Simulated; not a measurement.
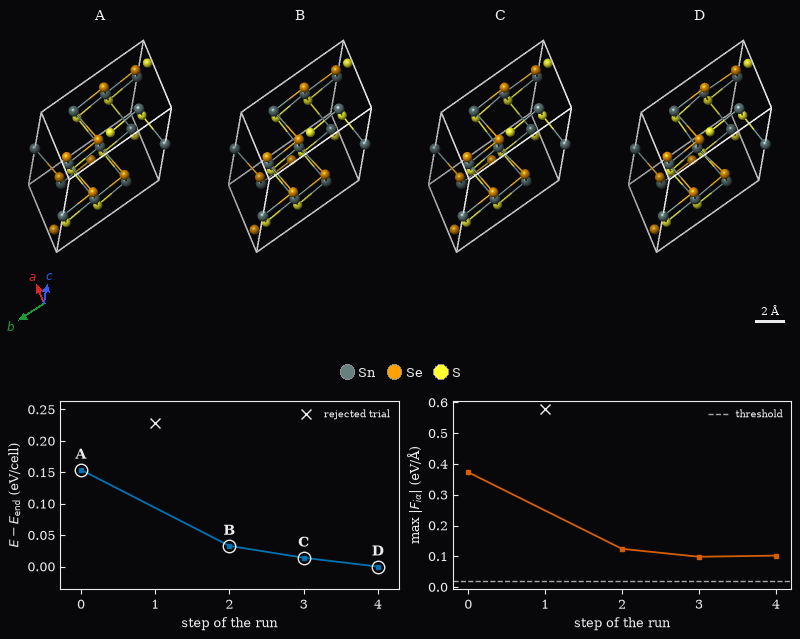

Frames of a relaxation of a defect cell of composition Sn8Se7S8, marked on the history of the run. The picture is a ball-and-stick view of the cell of the calculation (origin shifted), seen from a free direction.

Case: Se vacancy, atoms relaxed.

These are results of an electronic-structure code, DFT PBE+D3(BJ), scalar-relativistic, plane waves, PAW, not measurements.

The input:
```yaml
crystal:
  lattice:
    - [-5.6302803075, 3.2506438512, 5.912231726]
    - [5.6302803075, -3.2506438512, 5.912231726]
    - [3.753520205, 6.5012877023, -5.912231726]
  atoms:
    - { symbol: Sn, position: [0.2124273991, 0.0457607324, 0.25] }
    - { symbol: Sn, position: [0.7124273991, 0.5457607324, 0.25] }
    - { symbol: Sn, position: [0.0874273991, 0.4207607324, 0.5] }
    - { symbol: Sn, position: [0.5874273991, 0.9207607324, 0.5] }
    - { symbol: Sn, position: [0.4624273991, 0.2957607324, 0.75] }
    - { symbol: Sn, position: [0.9624273991, 0.7957607324, 0.75] }
    - { symbol: Sn, position: [0.8374273991, 0.1707607324, 0.0] }
    - { symbol: Sn, position: [0.3374273991, 0.6707607324, 1.0] }
    - { symbol: Se, position: [0.867998964, 0.867998964, 0.0] }
    - { symbol: Se, position: [0.242998964, 0.742998964, 0.25] }
    - { symbol: Se, position: [0.742998964, 0.242998964, 0.25] }
    - { symbol: Se, position: [0.617998964, 0.617998964, 0.5] }
    - { symbol: Se, position: [0.117998964, 0.117998964, 0.5] }
    - { symbol: Se, position: [0.992998964, 0.492998964, 0.75] }
    - { symbol: Se, position: [0.492998964, 0.992998964, 0.75] }
    - { symbol: S, position: [0.1695741369, 0.3362408036, 0.25] }
    - { symbol: S, position: [0.6695741369, 0.8362408036, 0.25] }
    - { symbol: S, position: [0.0445741369, 0.7112408036, 0.5] }
    - { symbol: S, position: [0.5445741369, 0.2112408036, 0.5] }
    - { symbol: S, position: [0.4195741369, 0.5862408036, 0.75] }
    - { symbol: S, position: [0.9195741369, 0.0862408036, 0.75] }
    - { symbol: S, position: [0.7945741369, 0.4612408036, 1.0] }
    - { symbol: S, position: [0.2945741369, 0.9612408036, 0.0] }
basis:
  ecutwfc: 420
kpoints:
  mp_grid: { grid: [4, 4, 4] }
hamiltonian:
  xc: pbe
  dispersion: d3bj
scf:
  occupations: { method: gaussian, width: 0.05 }
output:
  forces: true
  stress: true
  eigenvalues: true
relax:
  adjacent_minimum: "off"
  f_tol: 0.02
  max_steps: 50
```

Launched with:
```bash
dft run input.yaml --threads 4 --pin off --max-ram 9216MiB --backend cpu --events-out ev --progress --plain --runs-dir out
```

### What happens along the run?

The run was cut off at its time limit before the relaxation converged, so the last structure is only a point on the way. After 3 accepted moves (4 points after the start) the energy has fallen by 0.154 eV per cell of the calculation. The largest force component goes from 0.37 to 0.1 eV/Å. The line search rejected the trial step at point 1 of the run, counted from 0. The largest move is that of Sn8, 0.23 Å roughly along [1 3 0]. Largest moves by element: Sn 0.23 Å, S 0.12 Å, Se 0.08 Å. The lattice vectors keep their values. Near-neighbour distances that change, for instance: Sn2–S18 2.615 → 2.524 Å, Sn2–Se12 2.699 → 2.762 Å, Sn3–S20 2.615 → 2.660 Å, Sn1–Se10 2.699 → 2.738 Å. Bond angles that change, for instance: Se10–Sn8–S20 177.4° → 168.3°, Se12–Sn2–S22 177.4° → 170.4°, Se11–Sn2–S17 177.4° → 171.4°. Cost: 5.6 min on 4 threads of Intel(R) Xeon(R) Platinum 8259CL CPU @ 2.50GHz (Skylake/Cascade Lake) (shared host), peak memory 3.1 GiB. From step 0 to 2: Sn8 moves most (0.08 Å), energy −0.121 eV per cell of the calculation. From step 2 to 3: Sn8 moves most (0.05 Å), energy −18.9 meV per cell of the calculation. From step 3 to 4: Sn8 moves most (0.09 Å), energy −14.1 meV per cell of the calculation.
